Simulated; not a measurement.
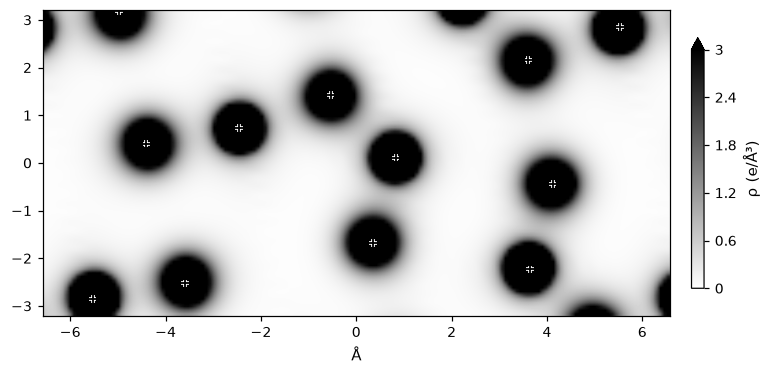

The valence charge density (pseudo) on a plane through atoms (crosses mark nuclei in the plane).

The calculation used DFT PBE, scalar-relativistic, plane waves, PAW.

Candidates:
A. SnO₂, a = 4.83 Å, b = 4.83 Å, c = 3.24 Å, α = 90.00°, β = 90.00°, γ = 90.00°. Space group P4₂/mnm; a cell that goes back to a database of computed crystals (as listed there, or changed since), not necessarily the ambient phase.
B. Ga₂O₃, a = 12.45 Å, b = 3.08 Å, c = 5.88 Å, α = 90.00°, β = 103.70°, γ = 90.00°. Space group C2/m; a cell that goes back to a database of computed crystals (as listed there, or changed since), not necessarily the ambient phase.
C. ZnS, a = 9.43 Å, b = 9.43 Å, c = 9.43 Å, α = 109.47°, β = 109.47°, γ = 109.47°. Space group F-43m; a cell that goes back to a database of computed crystals (as listed there, or changed since), not necessarily the ambient phase.

Which candidate gave the map?

Candidate B: Ga₂O₃ on the (010) plane of the conventional cell, which holds Ga and O. Ga–O (1.86 Å): ρ at the midpoint is about 0.81 e/Å³. Ga–O (1.97 Å): the density is about 0.62 e/Å³ at the midpoint.

Wall-clock times: PBE single point (2 runs, 6 to 32 atoms), 4.5 to 16 s each on 4 threads of Arm Neoverse V1; PBE cell relaxation (10 atoms), 35 s on 8 threads of Intel Xeon 6975P-C (Granite Rapids). The times give a sense of scale, and aren't a controlled comparison. The hosts were shared with other jobs. The program was a development build.
